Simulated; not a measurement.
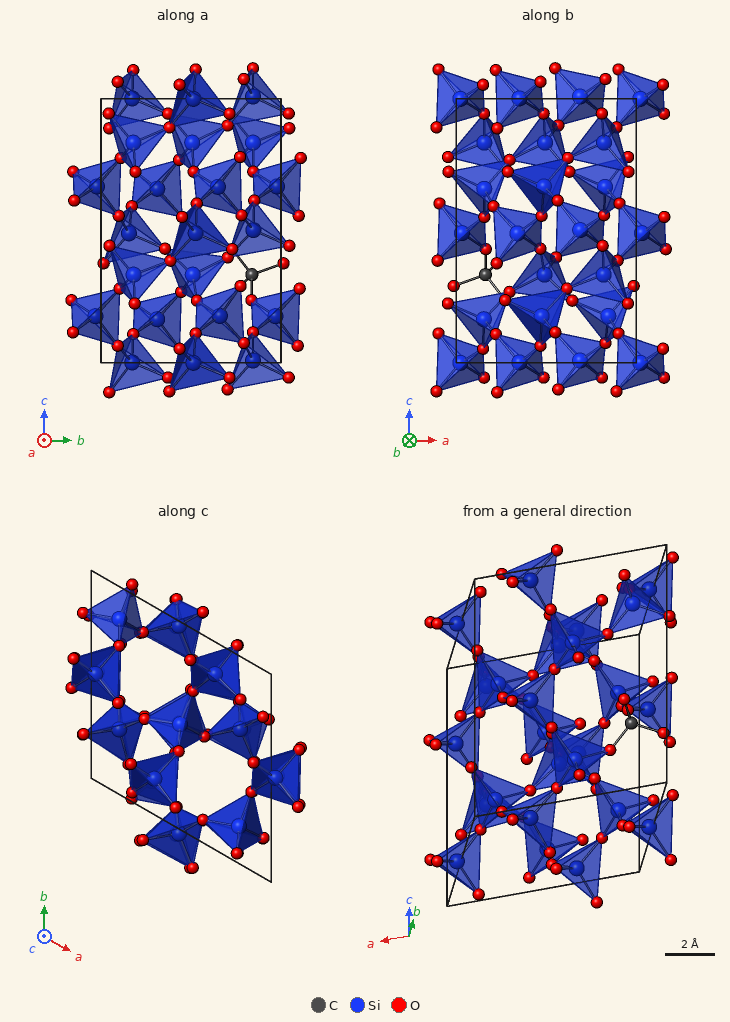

Drawn in the polyhedral manner and seen along the a axis, along the b axis, along the c axis and from a general direction. The simulation cell is outlined; an atom on or near a face, edge or corner is repeated at each equivalent position. Some atoms of the next cells are drawn as well.

Cell parameters: a = 8.52 Å, b = 8.52 Å, c = 10.82 Å, α = 90.00°, β = 90.00°, γ = 120.00°.

Treated as bonds: C–O up to 1.65 Å, O–Si up to 2.05 Å (cut-off distances).

The composition is Si17CO36.

Q: What kind of lattice is this?

A: Base-centred monoclinic.

Q: Describe the environment of the Si atoms.

A: Four O in a tetrahedral arrangement at about 1.6 Å.

Q: What is the topology of the bonding, in broad terms?

A: The bonds build a three-dimensional framework.

The cell started as a measured structure from the Crystallography Open Database, repeated into a supercell with a point defect put in. The atoms were relaxed in a fixed cell with DFT, PBE, plane-wave PAW, scalar-relativistic.

The run behind this (54 atoms in its input) took 14 min (wall time) on one thread of Arm Neoverse V1, with a peak memory of 1.7 GiB. The host was shared, so the time is rough. The program was a development build.
